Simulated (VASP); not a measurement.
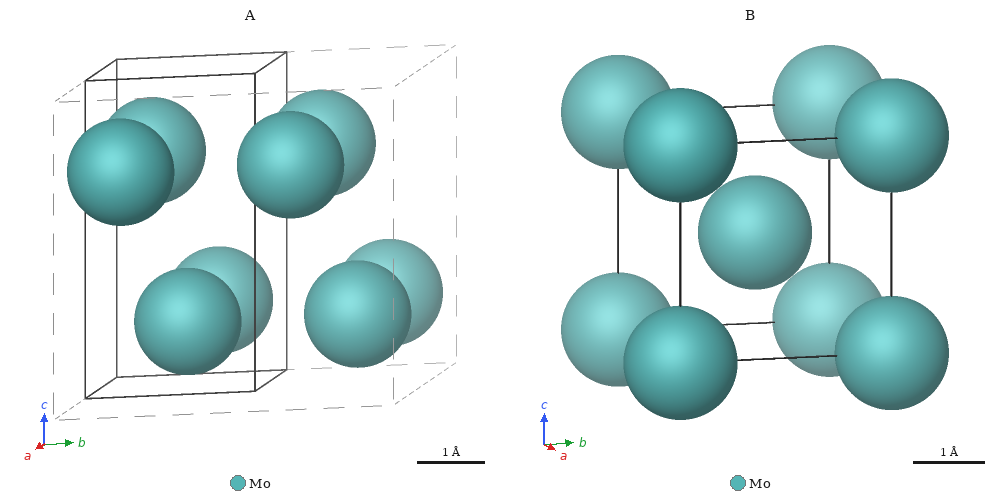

Two structures of Mo, each relaxed (cell and atoms) at zero pressure; conventional cells in solid outline, small ones repeated, each panel with its own scale. Alike in all runs: VASP 6.6.1; functional PBEsol; VASP's PAW PBE potentials, release 64 (Mo_sv); cutoff 600 eV; occupations gaussian, width 0.1 eV; no spin polarisation; no spin-orbit coupling.

> Give the type and space group of each panel.

A: hexagonal close-packed (Mg type), P6₃/mmc; B: body-centred cubic (W type), Im-3m.

> Which of these is lowest in energy, and how far above it do the others lie?

B, then A (+448 meV/atom), static energies at zero smearing.

> Collect the results in a table.

| panel | space group | E − E(lowest) (meV/atom) | volume (Å³/atom) |
| --- | --- | --- | --- |
| B | Im-3m | 0 | 15.4 |
| A | P6₃/mmc | 448 | 15.6 |

The starts are database entries or structure types tried for this composition, and the most stable form need not be among them.

Run times: of two timed runs behind this (PBEsol cell relaxation), the shorter needed 68 s of wall time and the longer 7.2 min, on one MPI rank of Intel Xeon 6975P-C (Granite Rapids) or Intel Xeon Platinum 8488C (Sapphire Rapids). The hosts were shared with other jobs, which can slow a run.
